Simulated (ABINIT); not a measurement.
# BaO2 (I4/mmm) in ABINIT: convergence with cutoff

Aim: find how far cutoff must go before the results for BaO2 settle, at BLYP. This setting moves, with any that are tied to it; all else stays.

Everything below comes from runs of ABINIT 10.8.3 (patched build). Logs are shortened: lines on timing, memory, paths and dates and some standing lists are left out, and cuts for length are marked. The log counts tension as positive stress, the text compression.

### 1 Starting point

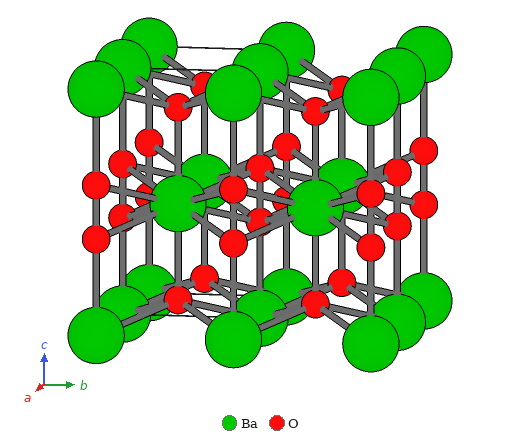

The structure, seen slightly off an axis (barium green, oxygen red).

### 2 With cutoff 9 Ha

File run.abi:

```
# Pseudopotentials
pp_dirpath "./"
pseudos "Ba.GGA_PBE-JTH.xml, O.GGA_PBE-JTH.xml"

# Structure
acell 4.3259028849 4.3259028849 4.3259028849 Angstrom
rprim
    -0.4393996006     0.4393996006     0.7834896183
     0.4393996006    -0.4393996006     0.7834896183
     0.4393996006     0.4393996006    -0.7834896183
ntypat 2
znucl 56 8
natom 3
typat 1 2 2
xred
     0.0000000000     0.0000000000     0.0000000000
     0.6093000000     0.6093000000     0.0000000000
     0.3907000000     0.3907000000     0.0000000000

# Plane-wave basis
ecut 9.0
pawecutdg 58.8
pawxcdev 0

# k points
kptopt 1
ngkpt 10 10 10
nshiftk 1
shiftk 0.0 0.0 0.0

# Exchange and correlation
ixc -106131

# Bands and occupations
nband 15
occopt 4
tsmear 0.05 eV

# SCF cycle
nstep 100
tolvrs 1.0e-9

# Output
iomode 3
prtwf 0
prtden 0
prteig 0
prtebands 0
enunit 1
```

Potentials or basis: JTH PAW PBE v2.0.

Command:

```sh
$ abinit run.abi > log 2>&1
```

run.abo:

```text
.Version 10.8.3 of ABINIT
 Symmetries : space group I4/m m m (#139); Bravais tI (body-center tetrag.)
================================================================================
 Values of the parameters that define the memory need of the present run
     intxc =       0    ionmov =       0      iscf =      17    lmnmax =      18
     lnmax =       6     mgfft =      24  mpssoang =       3    mqgrid =    3001
     natom =       3  nloc_mem =       2    nspden =       1   nspinor =       1
    nsppol =       1      nsym =      16    n1xccc =       1    ntypat =       2
    occopt =       4   xclevel =       2
       mpw =         439          nfft =       13824          nkpt =         102
 PAW method is used; the additional fine FFT grid is defined by:
   mgfftf=        60    nfftf =    216000
================================================================================
================================================================================

--------------------------------------------------------------------------------
------------- Echo of variables that govern the present computation ------------
--------------------------------------------------------------------------------
 -outvars: echo values of preprocessed input variables --------
            acell      8.1747716997E+00  8.1747716997E+00  8.1747716997E+00 Bohr
              amu      1.37327000E+02  1.59994000E+01
             ecut      9.00000000E+00 Hartree
           enunit           1
                       outvar_i_n : Printing only first  50 k-points.
              ixc     -106131
                       outvar_i_n : Printing only first  50 k-points.
         kptrlatt       10    0    0      0   10    0      0    0   10
          kptrlen      7.18398284E+01
            natom           3
            nband          15
            ngfft          24      24      24
          ngfftdg          60      60      60
             nkpt         102
            nstep         100
             nsym          16
           ntypat           2
                       prtocc : prtvol=0, do not print more k-points.
           occopt           4
        pawecutdg      5.88000000E+01 Hartree
         pawxcdev           0
           prtden           0
        prtebands           0
           prteig           0
            prtwf           0
            rprim     -4.3939960060E-01  4.3939960060E-01  7.8348961830E-01
                       4.3939960060E-01 -4.3939960060E-01  7.8348961830E-01
                       4.3939960060E-01  4.3939960060E-01 -7.8348961830E-01
          spgroup         139
           tolvrs      1.00000000E-09
           tsmear      1.83746611E-03 Hartree
            typat      1  2  2
           useylm           1
                       outvars : Printing only first  50 k-points.
           xangst      0.0000000000E+00  0.0000000000E+00  0.0000000000E+00
                      -5.0537692683E-17  5.0142809815E-17  4.1302009801E+00
                       5.0213646345E-17 -5.0466856153E-17  2.6483990201E+00
            xcart      0.0000000000E+00  0.0000000000E+00  0.0000000000E+00
                      -9.5502398206E-17  9.4756177734E-17  7.8049486974E+00
                       9.4890039375E-17 -9.5368536565E-17  5.0047488201E+00
             xred      0.0000000000E+00  0.0000000000E+00  0.0000000000E+00
                       6.0930000000E-01  6.0930000000E-01 -1.0387280818E-19
                       3.9070000000E-01  3.9070000000E-01 -6.6606115468E-20
            znucl       56.00000    8.00000

================================================================================

 chkinp: Checking input parameters for consistency.

================================================================================
== DATASET  1 ==================================================================

--- !DatasetInfo
iteration_state: {dtset: 1, }
dimensions: {natom: 3, nkpt: 102, mband: 15, nsppol: 1, nspinor: 1, nspden: 1, mpw: 439, }
cutoff_energies: {ecut:   9.0, pawecutdg:  58.8, }
electrons: {nelect:   2.20000000E+01, charge:   0.00000000E+00, occopt:   4.00000000E+00, tsmear:   1.83746611E-03, }
[... 98 lines left out ...]

 Integrated electronic density in atomic spheres:
 ------------------------------------------------
 Atom  Sphere_radius  Integrated_density
    1        2.31519          6.53166257
    2        1.41465          4.52308343
    3        1.41465          4.52308343

================================================================================

 ----iterations are completed or convergence reached----

 Mean square residual over all n,k,spin=   18.458E-08; max=  52.291E-06
 reduced coordinates (array xred) for    3 atoms
       0.000000000000      0.000000000000      0.000000000000
       0.609300000000      0.609300000000     -0.000000000000
       0.390700000000      0.390700000000     -0.000000000000
 rms dE/dt=  4.5894E-01; max dE/dt=  5.6209E-01; dE/dt below (all hartree)
    1       0.000000000000      0.000000000000      0.000000000000
    2      -0.562090318460     -0.562090318460      0.562090318460
    3       0.562090318460      0.562090318460     -0.562090318460

 cartesian coordinates (angstrom) at end:
    1      0.00000000000000     0.00000000000000     0.00000000000000
    2     -0.00000000000000     0.00000000000000     4.13020098011354
    3      0.00000000000000    -0.00000000000000     2.64839902007280

 cartesian forces (hartree/bohr) at end:
    1      0.00000000000000     0.00000000000000     0.00000000000000
    2     -0.00000000000000     0.00000000000000     0.08776012356183
    3      0.00000000000000    -0.00000000000000    -0.08776012356183
 frms,max,avg= 4.1370519E-02 8.7760124E-02   0.000E+00  0.000E+00  0.000E+00 h/b

 cartesian forces (eV/Angstrom) at end:
    1      0.00000000000000     0.00000000000000     0.00000000000000
    2     -0.00000000000000     0.00000000000000     4.51280699858762
    3      0.00000000000000    -0.00000000000000    -4.51280699858762
 frms,max,avg= 2.1273576E+00 4.5128070E+00   0.000E+00  0.000E+00  0.000E+00 e/A
 length scales=  8.174771699735  8.174771699735  8.174771699735 bohr
              =  4.325902884900  4.325902884900  4.325902884900 angstroms
 Fermi (or HOMO) energy (eV) =   5.57850   Average Vxc (eV)=  -9.87474
 Eigenvalues (   eV  ) for nkpt= 102  k points:
 kpt#   1, nband= 15, wtk=  0.00100, kpt=  0.0000  0.0000  0.0000 (reduced coord)
 -22.88017  -18.20550  -12.15921   -7.51948   -7.48087   -7.48087   -2.87834    0.21045
   0.21045    2.36439    2.36439    6.96184    8.18778    9.02894   10.90943
 prteigrs : prtvol=0 or 1, do not print more k-points.

--- !EnergyTerms
iteration_state     : {dtset: 1, }
comment             : Components of total free energy in Hartree
kinetic             :  2.48176634795711E+01
hartree             :  1.22122972240269E+01
xc                  : -1.56273275379372E+01
Ewald energy        : -4.73571311457495E+01
psp_core            :  4.71679288584549E+00
local_psp           : -3.88202828221983E+01
PAW spherical_terms :  2.35451113725399E+00
internal            : -5.77034767791875E+01
'-kT*entropy'       : -1.49004635445637E-15
total_energy        : -5.77034767791875E+01
total_energy_eV     : -1.57019159437447E+03
...

--- !EnergyTermsDC
iteration_state     : {dtset: 1, }
comment             : '"Double-counting" decomposition of free energy'
band_energy         : -5.41915911248562E+00
Ewald energy        : -4.73571311457495E+01
psp_core            :  4.71679288584549E+00
xc_dc               : -1.17895381573546E+01
PAW spherical_terms :  2.14555926601926E+00
internal            : -5.77034762637250E+01
'-kT*entropy'       : -1.49004635445637E-15
total_energy_dc     : -5.77034762637250E+01
total_energy_dc_eV  : -1.57019158034802E+03
...

--- !EnergyTermsWithPAWCore
iteration_state     : {dtset: 1, }
comment             : 'Components of total free energy, including PAW core contributions'
Total energy        : -8.28656615292560E+03
Total energy DC     : -8.28656615241014E+03
Total energy (eV)   : -2.25488952240131E+05
Total energy DC (eV): -2.25488952226105E+05
...

 Cartesian components of stress tensor (hartree/bohr^3)
  sigma(1 1)=  4.24356664E-03  sigma(3 2)=  0.00000000E+00
  sigma(2 2)=  4.24356664E-03  sigma(3 1)=  0.00000000E+00
  sigma(3 3)=  2.70162070E-03  sigma(2 1)=  0.00000000E+00

-Cartesian components of stress tensor (GPa)         [Pressure= -1.0973E+02 GPa]
- sigma(1 1)=  1.24850041E+02  sigma(3 2)=  0.00000000E+00
- sigma(2 2)=  1.24850041E+02  sigma(3 1)=  0.00000000E+00
- sigma(3 3)=  7.94844250E+01  sigma(2 1)=  0.00000000E+00

== END DATASET(S) ==============================================================
================================================================================

 -outvars: echo values of variables after computation  --------
            acell      8.1747716997E+00  8.1747716997E+00  8.1747716997E+00 Bohr
           etotal     -5.7703476264E+01
            fcart      9.7773104710E-18  9.7773104710E-18  4.6259292693E-18
                      -1.5558589178E-17  1.2196986437E-17  8.7760123562E-02
                       5.7812787072E-18 -2.1974296908E-17 -8.7760123562E-02
            rprim     -4.3939960060E-01  4.3939960060E-01  7.8348961830E-01
                       4.3939960060E-01 -4.3939960060E-01  7.8348961830E-01
                       4.3939960060E-01  4.3939960060E-01 -7.8348961830E-01
           strten      4.2435666393E-03  4.2435666393E-03  2.7016206953E-03
                       0.0000000000E+00  0.0000000000E+00  0.0000000000E+00
           xangst      0.0000000000E+00  0.0000000000E+00  0.0000000000E+00
                      -5.0537692683E-17  5.0142809815E-17  4.1302009801E+00
                       5.0213646345E-17 -5.0466856153E-17  2.6483990201E+00
             xred      0.0000000000E+00  0.0000000000E+00  0.0000000000E+00
                       6.0930000000E-01  6.0930000000E-01 -1.0387280818E-19
                       3.9070000000E-01  3.9070000000E-01 -6.6606115468E-20
 Calculation completed.
```

Run time: 28 s. Hardware: 1 thread of Arm Neoverse V2, shared host; peak memory 0.15 GiB.

Results:

```yaml
Free_energy: -1570.1916 eV
Largest_force: 4.513 eV/Å
Band_gap_on_the_k_mesh: 2.04 eV, indirect (least direct gap 2.18 eV)
```

### 3 With cutoff 11.5 Ha

Edit run.abi of step 2 so:

```diff
@@ -20,3 +20,3 @@
 # Plane-wave basis
-ecut 9.0
+ecut 11.5
 pawecutdg 58.8
```

Potentials or basis: JTH PAW PBE v2.0.

Command:

```sh
$ abinit run.abi > log 2>&1
```

Run time: 34 s. Hardware: 1 thread of Arm Neoverse V2, shared host; peak memory 0.16 GiB.

The run converged. Its results:

- Free energy: -1579.4567 eV
- Largest force: 0.605 eV/Å
- Band gap on the k mesh: 2.33 eV, direct

### 4 With cutoff 14 Ha

Edit run.abi of step 3 so:

```diff
@@ -20,3 +20,3 @@
 # Plane-wave basis
-ecut 11.5
+ecut 14.0
 pawecutdg 58.8
```

Command:

```sh
$ abinit run.abi > log 2>&1
```

Run time: 46 s. Hardware: 1 thread of Arm Neoverse V2, shared host; peak memory 0.17 GiB.

Results (log left out):

```
Free energy            : -1582.0734 eV
Largest force          : 0.302 eV/Å
Band gap on the k mesh : 2.35 eV, direct
```

### 5 With cutoff 16 Ha

Edit run.abi of step 4 so:

```diff
@@ -20,3 +20,3 @@
 # Plane-wave basis
-ecut 14.0
+ecut 16.0
 pawecutdg 58.8
```

Command:

```sh
$ abinit run.abi > log 2>&1
```

Run time: 51 s. Hardware: 1 thread of Arm Neoverse V2, shared host; peak memory 0.18 GiB.

It converged, with:

```yaml
Free_energy: -1582.6904 eV
Largest_force: 0.495 eV/Å
Band_gap_on_the_k_mesh: 2.37 eV, direct
```

### 6 With cutoff 19.5 Ha

Edit run.abi of step 5 so:

```diff
@@ -20,3 +20,3 @@
 # Plane-wave basis
-ecut 16.0
+ecut 19.5
 pawecutdg 58.8
```

Potentials or basis: JTH PAW PBE v2.0.

Command:

```sh
$ abinit run.abi > log 2>&1
```

Run time: 74 s. Hardware: 1 thread of Arm Neoverse V2, shared host; peak memory 0.21 GiB.

It converged, with:

| Quantity | Value |
| --- | --- |
| Free energy | -1582.8926 eV |
| Pressure | 8.3 GPa |
| Largest force | 0.552 eV/Å |
| Band gap on the k mesh | 2.37 eV, direct |

### 7 With cutoff 23 Ha

Edit run.abi of step 6 so:

```diff
@@ -20,3 +20,3 @@
 # Plane-wave basis
-ecut 19.5
+ecut 23.0
 pawecutdg 58.8
```

Command:

```sh
$ abinit run.abi > log 2>&1
```

It took 84 s on 1 thread of Arm Neoverse V2, shared host; peak memory 0.22 GiB.

It converged, with:

```
Free energy            : -1582.9023 eV
Pressure               : 8.5 GPa
Largest force          : 0.551 eV/Å
Band gap on the k mesh : 2.37 eV, direct
```

### 8 With cutoff 26.5 Ha

Edit run.abi of step 7 so:

```diff
@@ -20,3 +20,3 @@
 # Plane-wave basis
-ecut 23.0
+ecut 26.5
 pawecutdg 58.8
```

Command:

```sh
$ abinit run.abi > log 2>&1
```

It took 1.8 min on 1 thread of Arm Neoverse V2, shared host; peak memory 0.25 GiB.

Results (log left out):

```yaml
Free_energy: -1582.9225 eV
Pressure: 8.2 GPa
Largest_force: 0.544 eV/Å
Band_gap_on_the_k_mesh: 2.37 eV, direct
```

### 9 With cutoff 31 Ha

Edit run.abi of step 8 so:

```diff
@@ -20,3 +20,3 @@
 # Plane-wave basis
-ecut 26.5
+ecut 31.0
 pawecutdg 58.8
```

Potentials or basis: JTH PAW PBE v2.0.

Command:

```sh
$ abinit run.abi > log 2>&1
```

Wall time 2.6 min (1 thread of Arm Neoverse V2, shared host); peak memory 0.29 GiB.

The run converged. Its results:

```yaml
Free_energy: -1582.9542 eV
Pressure: 8.3 GPa
Largest_force: 0.549 eV/Å
Band_gap_on_the_k_mesh: 2.37 eV, direct
```

### 10 With cutoff 37 Ha

Edit run.abi of step 9 so:

```diff
@@ -20,3 +20,3 @@
 # Plane-wave basis
-ecut 31.0
+ecut 37.0
 pawecutdg 58.8
```

Command:

```sh
$ abinit run.abi > log 2>&1
```

Wall time 3.1 min (1 thread of Arm Neoverse V2, shared host); peak memory 0.33 GiB.

Results (log left out):

- Free energy: -1582.9726 eV
- Pressure: 8.6 GPa
- Largest force: 0.550 eV/Å
- Band gap on the k mesh: 2.37 eV, direct

### 11 Summary

```tsv
cutoff	energy less the tightest run (meV/atom)	largest force (eV/Å)	gap on the mesh (eV)	SCF cycles	CPU time (s)	peak memory (GiB)
9 Ha	4260.34	4.513	2.037	12	28	0.15
11.5 Ha	1171.95	0.605	2.328	11	34	0.16
14 Ha	299.71	0.302	2.352	11	46	0.17
16 Ha	94.07	0.495	2.366	11	51	0.18
19.5 Ha	26.68	0.552	2.366	11	74	0.21
23 Ha	23.43	0.551	2.366	11	83	0.22
26.5 Ha	16.69	0.544	2.367	11	110	0.25
31 Ha	6.12	0.549	2.368	11	150	0.29
37 Ha	0.00	0.550	2.369	11	190	0.33
```

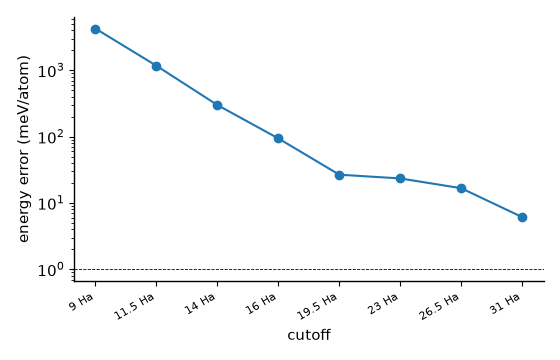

Size of the energy error against the tightest run, which is left out; errors under 0.01 meV/atom are drawn at 0.01, and the dashed line marks 1 meV/atom.

Against the tightest run, the largest force stays within 0.005 eV/Å from 31 Ha on; the gap on the mesh stays within 0.01 eV from 16 Ha on. Not settled before the last step: the energy (to 1 meV/atom). The tightest run that finished is the yardstick and may itself not be fully converged.

Caveats: this set's barium file shifts pressures by 1.5 GPa and gaps by 0.1 eV against other sets; the PAW data sets were made with another functional, which shifts forces and pressure a little; spin-orbit coupling is left out, which moves the levels of the heavy elements; the atomic spheres overlap.
